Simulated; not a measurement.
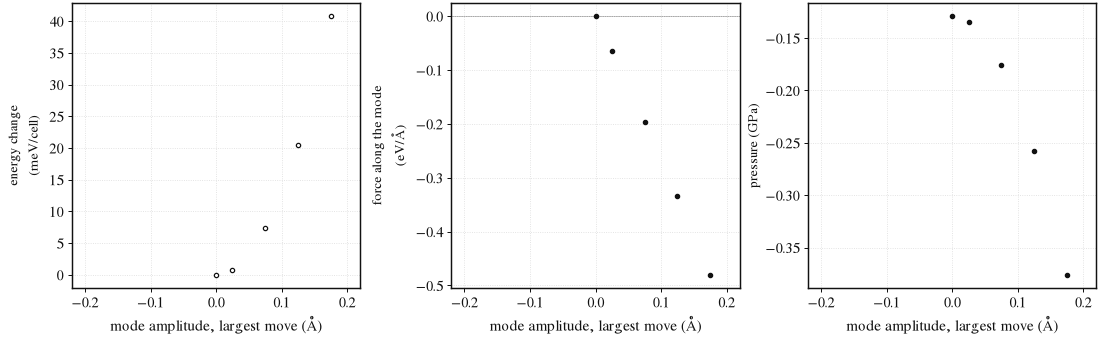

The picture above shows the energy change, force along the mode and pressure against mode amplitude for AlGaAs₂, space group R3m (No. 160).

Structure:
```yaml
crystal:
  lattice:
    - [2.00566, 1.15797, 6.54588]
    - [-2.00566, 1.15797, 6.54588]
    - [0.00000, -2.31594, 6.54588]
  atoms:
    - { symbol: Al, position: [0.99976, 0.99976, 0.99976] }
    - { symbol: Ga, position: [0.50013, 0.50013, 0.50013] }
    - { symbol: As, position: [0.12484, 0.12484, 0.12484] }
    - { symbol: As, position: [0.62527, 0.62527, 0.62527] }
```

Displacement pattern for amplitude 1 (x, y, z for each atom, in the order of the cell):
| atom | x | y | z |
| --- | --- | --- | --- |
| Al1 | 0.99 | 0.00 | 0.00 |
| Ga2 | −0.73 | 0.00 | 0.00 |
| As3 | −0.68 | 0.00 | 0.00 |
| As4 | 1.00 | 0.00 | 0.00 |

Calculation: a normal mode of the cell frozen into a crystal at growing amplitude, by plane-wave density functional theory with PAW datasets, free energies less that of the undisturbed cell, pressure positive in compression; scalar-relativistic. Level: PBEsol, no spin polarisation.

wave cutoff 420 eV; k mesh 12×12×12; occupations Gaussian; smearing width 0.05 eV; k shift (0, 0, 0) (mesh steps); start as given.

The points at mode amplitude −0.15, −0.05, 0.1 and 0.2 follow from computed ones by symmetry.

The points at mode amplitude −0.200 Å, −0.150 Å, −0.100 Å, −0.050 Å, 0.050 Å, 0.100 Å, 0.150 Å and 0.200 Å are left out of the plot. What values does the calculation give there?

```tsv
mode amplitude, largest move (Å)	energy change (meV/cell)	force along the mode (eV/Å)	pressure (GPa)
-0.200	53.8	0.56	-0.447
-0.150	29.7	0.41	-0.313
-0.100	13.0	0.26	-0.212
-0.050	3.2	0.13	-0.150
0.050	3.2	-0.13	-0.150
0.100	13.0	-0.26	-0.212
0.150	29.7	-0.41	-0.313
0.200	53.8	-0.56	-0.447
```

Limits of the calculation: reference crystal is not relaxed.

Cost: 9 of the runs behind this (PBEsol single point; inputs of 4 atoms) took 41 to 98 s of wall time each (median 72 s), on 1 to 2 threads of Intel Xeon Platinum 8124M (Skylake/Cascade Lake) or Intel Xeon Platinum 8488C (Sapphire Rapids). Launch command of the longest: `dft run input.yaml --threads 2 --pin off --max-ram 5120MiB --backend cpu --events-out ev --progress --plain --runs-dir out`. The hosts were shared, and the program was a development build.
